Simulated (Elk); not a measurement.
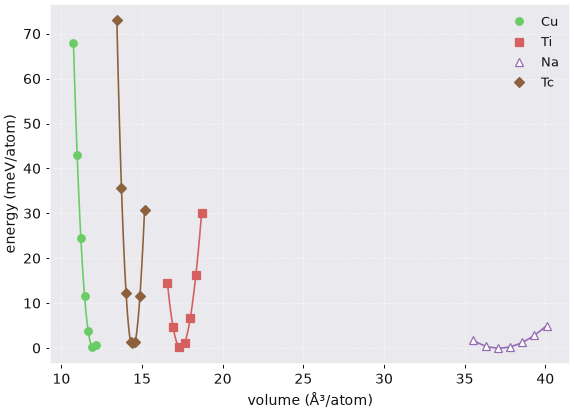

Plotted: energy against volume, with one curve for each element, for Cu, Na, Tc and Ti (all in space group P6_3/mmc (No. 194)).

Method: all-electron LAPW DFT, no spin polarisation; energies at scaled volumes of the given cell, shape and fractions fixed, counted from the fit's minimum, third-order Birch-Murnaghan fit (Elk 11.2.3 (patched build)). Level: PBE.

occupations Fermi–Dirac; smearing width 0.05 eV; potentials APW+lo converged.

Settings that differ: Cu: k mesh 12×12×7; Ti: k mesh 10×10×6; Na: k mesh 8×8×5; Tc: k mesh 11×11×6.

**Order the curves by fitted equilibrium volume, smallest first.**

Cu 11.978, Tc 14.435, Ti 17.399, Na 37.127 Å³/atom.

**Order the curves by fitted bulk modulus, smallest first.**

Na 7.7, Ti 111.4, Cu 138.6, Tc 299.2 GPa.

Keep in mind: the atomic fractions, and in a volume scan the shape, are frozen while scaling, which makes layered, chain and framework solids too stiff.

The computed values:

Cu:
```csv
volume (Å³/atom),energy (meV/atom)
10.75,67.96
10.98,43.09
11.21,24.61
11.44,11.69
11.66,3.74
11.89,0.26
12.12,0.73
```

Ti:
```csv
volume (Å³/atom),energy (meV/atom)
16.58,14.51
16.93,4.59
17.28,0.27
17.64,1.09
17.99,6.59
18.34,16.36
18.69,30.04
```

Na:
```csv
volume (Å³/atom),energy (meV/atom)
35.54,1.73
36.30,0.46
37.06,0.00
37.81,0.30
38.57,1.27
39.33,2.86
40.08,5.01
```

Tc:
```csv
volume (Å³/atom),energy (meV/atom)
13.44,73.06
13.73,35.71
14.01,12.27
14.30,1.25
14.58,1.39
14.87,11.54
15.16,30.68
```

Timing: 4 timed runs behind this (PBE single point; inputs of 2 atoms) took 2.7 to 4.2 min of wall time each, on 4 threads of various AMD EPYC, Arm Neoverse and Intel Xeon processors. Launch command: `OMP_NUM_THREADS=4 elk`. The hosts were shared, so the times are rough.
